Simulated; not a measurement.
Given this structure:

```
Al Ti
1.0
     4.49174    0.00000    0.00000
    -2.24587    3.88996    0.00000
     0.00000    0.00000    5.55864
Al Ti
2 4
Direct
  0.33333 0.66667 0.91642
  0.66667 0.33333 0.08358
  0.00000 0.00000 0.26629
  0.33333 0.66667 0.42618
  0.00000 0.00000 0.73371
  0.66667 0.33333 0.57382
```

Q: Say what kind of structure these coordinates give.

A: Formula: Ti2Al. The symmetry is that of P-3m1 (No. 164), on a primitive hexagonal lattice. Atoms per cell: 6 (4 Ti, 2 Al).

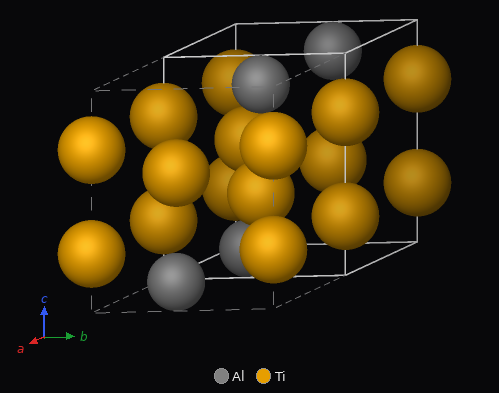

Spheres-only representation of a periodic structure, projected slightly off an axis. A 2×1×1 array of cells is drawn; the conventional unit cell has the solid edges. Colours: titanium orange, aluminium grey.

Origin of the cell: a structure based on an entry of the Materials Project. This is the structure after a relaxation with DFT PBEsol, scalar-relativistic, plane waves, PAW.

The PBEsol cell relaxation behind this (6 atoms in its input) took 46 s of wall time on 2 threads of Arm Neoverse V2. The host was shared, so the time is rough. The program was a development build.
